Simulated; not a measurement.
**Single-point calculation, with input and output: Hf₂Au**

- system: Hf₂Au (I4/mmm, 3 atoms in the cell)
- method: DFT, PBE, all-electron LAPW, scalar-relativistic

The structure derives from an entry of the Crystallography Open Database. Its volume is 0.40 times that of the source entry. It belongs to a series of runs on one base structure; here: volume scaled by 0.4, LAPW.

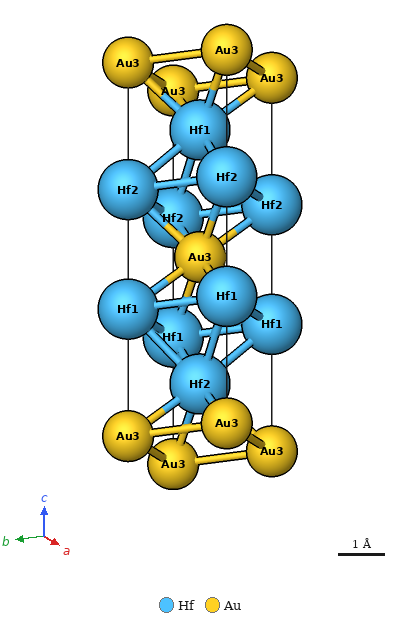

**Figure 1.** The input geometry (ball-and-stick view of the cell 2 times as large as that of the calculation, set on its symmetry axes, seen at an oblique angle; atoms are numbered from 1 in the order of the input). An atom can appear more than once, as a periodic image.

### The input
```yaml
crystal:
  lattice:
    - [-1.1902737369, 1.1902737369, 4.2755764364]
    - [1.1902737369, -1.1902737369, 4.2755764364]
    - [1.1902737369, 1.1902737369, -4.2755764364]
  atoms:
    - { symbol: Hf, position: [0.34, 0.34, 0.0] }
    - { symbol: Hf, position: [0.66, 0.66, 0.0] }
    - { symbol: Au, position: [0.0, 0.0, 0.0] }
kpoints:
  mp_grid: { grid: [16, 16, 16] }
  band_path:
    path:
      - [0.0, 0.0, 0.0]
      - [0.0, 0.0, 0.5]
      - [0.25, 0.25, 0.25]
      - [0.0, 0.5, 0.0]
      - [0.0, 0.0, 0.0]
      - [0.5, 0.5, -0.5]
      - [0.2693751182, 0.7306248818, -0.2693751182]
      - [-0.2693751182, 0.2693751182, 0.2693751182]
      - [0.0, 0.0, 0.0]
    npoints: 6
scf:
  occupations: { method: fermi_dirac, width: 0.05 }
hamiltonian:
  xc: pbe
  pseudopotentials: { kind: all_electron, lapw: { basis_error: 0.001 } }
output:
  forces: true
  stress: true
  eigenvalues: true
  populations: true
```

Hardware: 1 thread of Intel Xeon (Sapphire Rapids), 64 GiB of memory available, shared host.

Launched with:
```bash
dft run input.yaml --threads 1 --pin off --max-ram 3072MiB --backend cpu --events-out ev --progress --plain --runs-dir out
```

### Output
```
Hf: projections on atomic orbitals take those of the free atom 1s2 2s2 2p6 3s2 3p6 3d10 4s2 4p6 4d10 4f14 5s2 5p6 5d2 6s2, of charge +0.00 (hamiltonian.pseudopotentials.projection_atoms)
Au: projections on atomic orbitals take those of the free atom 1s2 2s2 2p6 3s2 3p6 3d10 4s2 4p6 4d10 4f14 5s2 5p6 5d10 6s1, of charge +0.00 (hamiltonian.pseudopotentials.projection_atoms)
LAPW: plane waves up to 11.631 Å⁻¹, error target 1.0e-3 eV per atom; small_component_spin mean_spin; Hf in spheres of 1.108 Å, 44 of its electrons in bands, Dirac shells []; Au in spheres of 1.061 Å, 51 of its electrons in bands, Dirac shells [] (how accurate: hamiltonian.pseudopotentials.lapw.basis_error, Limitations)
Engine: dft, x86_64-unknown-linux-gnu
Pseudopotentials: kind: all_electron
Pseudopotential: Hf, LAPW, valence charge 44, lapw/all_electron/scalar/gaussian/Hf, Koelling and Harmon's equation, gaussian nucleus
Pseudopotential: Au, LAPW, valence charge 51, lapw/all_electron/scalar/gaussian/Au, Koelling and Harmon's equation, gaussian nucleus
Functional definition: PBE
  parameter kappa = 0.804
  parameter beta = 0.06672455060314922
  exchange = pbe_x(kappa = kappa, mu = beta*pi^2/3)
  correlation = pbe_c(beta = beta)
Error: memory limit exceeded: the `scf loop` phase needs 3.71 GiB against the run's memory maximum of 3.00 GiB; largest carriers: full-potential states 1.44 GiB, full-potential basis 1.11 GiB, wavefunctions 0.61 GiB, unmodelled-tail allowance 0.28 GiB, full-potential band sums 0.19 GiB; a smaller basis.ecutwfc or, where none is typed, a larger hamiltonian.pseudopotentials.lapw.basis_error lowers the `full-potential` rows, and so do fewer k-points and bands; a later phase of this entry needs more than this one; a spill directory would not be enough: with 349 of 349 wavefunction blocks spilled the largest phase would still need 3.12 GiB
with nothing else changed it takes a maximum of at least 3.72 GiB, with nothing to spare, and 4.09 GiB leaves up to a tenth: --max-ram 4.09GiB where that set the maximum, else more of the term that did, and with no share typed, where 4.09 GiB is over 0.88 of the host's memory or its container's limit, a share of 0.88 or more that holds the maximum too (--max-ram-frac F), where one does; The budget is ten elevenths of this run's memory maximum, which was set by `override`, `--max-ram`. Only more of that lifts it, as far as the next of its terms, where there is one: `probe`, the memory found free on the host or within its container's limit (plus what this process already holds); `hard-limit-fraction`, `--max-ram-frac`'s share of the host's memory or its container's limit, at most the whole. Or run on fewer --threads (every phase holds memory for each worker), or reduce the deck (k-points, bands, cutoff, basis.xc_grid; a resume cannot: its deck is fixed); --dry-run prints the memory plan (there is none under scf.eigensolver.kind: dense, nor of a phonons: deck that is refused for the q-mesh of its integrals; under relax.cell it leaves out what runs after the relaxation; the manual's page Python interface lists what else it leaves out, under The engine at run.memory_plan())
```

### What the run reported

| quantity | value |
| --- | --- |
| outcome | refused by the program |
| space group (tolerance 0.01 Å) | I4/mmm (139) |

### What went wrong

The program refused the input: “memory limit exceeded: the `scf loop` phase needs 3.71 GiB against the run's memory maximum of 3.00 GiB; largest carriers: full-potential states 1.44 GiB, full-potential basis 1.11 GiB, wavefunctions 0.61 GiB, unmodelled-tail allowance 0.28 GiB, full-potential band sums 0.19 GiB …”

The run behind this (3 atoms in its input) lasted 2.5 s of wall time on one thread of Intel Xeon Platinum 8488C (Sapphire Rapids). The machine was shared, and the program was a development build.
